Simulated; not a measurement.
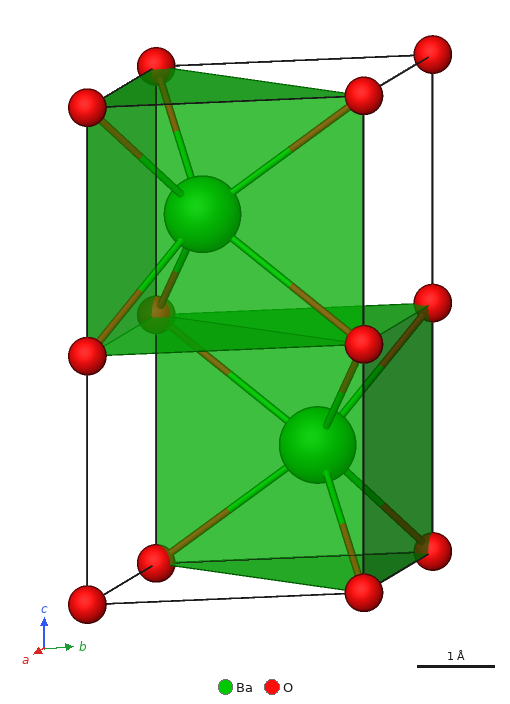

This polyhedral model is shown slightly off an axis. One conventional unit cell is framed, with atoms on its boundary repeated.

Sticks join Ba–O up to 3.42 Å (cut-off distances).

The composition is BaO.

What structure family is shown?

Answer. Anti-NiAs type.

What are the neighbours of Ba?

Answer. Each Ba has six O in a distorted trigonal prismatic arrangement at about 2.7 Å.

Describe the connectivity.

Answer. The bonds build a three-dimensional framework.

What polyhedra appear, and what do they share?

Answer. The polyhedra are BaO6 trigonal prisms; they share corners and edges.

It goes back to a structure listed in the Materials Project. Earlier steps of the study may have refined or changed the cell and positions. It went into a calculation with the program.

Timing: the PBEsol phonon run behind this took 41 s (wall time) on 2 threads of Arm Neoverse V2, with a peak memory of 0.69 GiB. The host was shared, so the time is rough. The program was a development build.
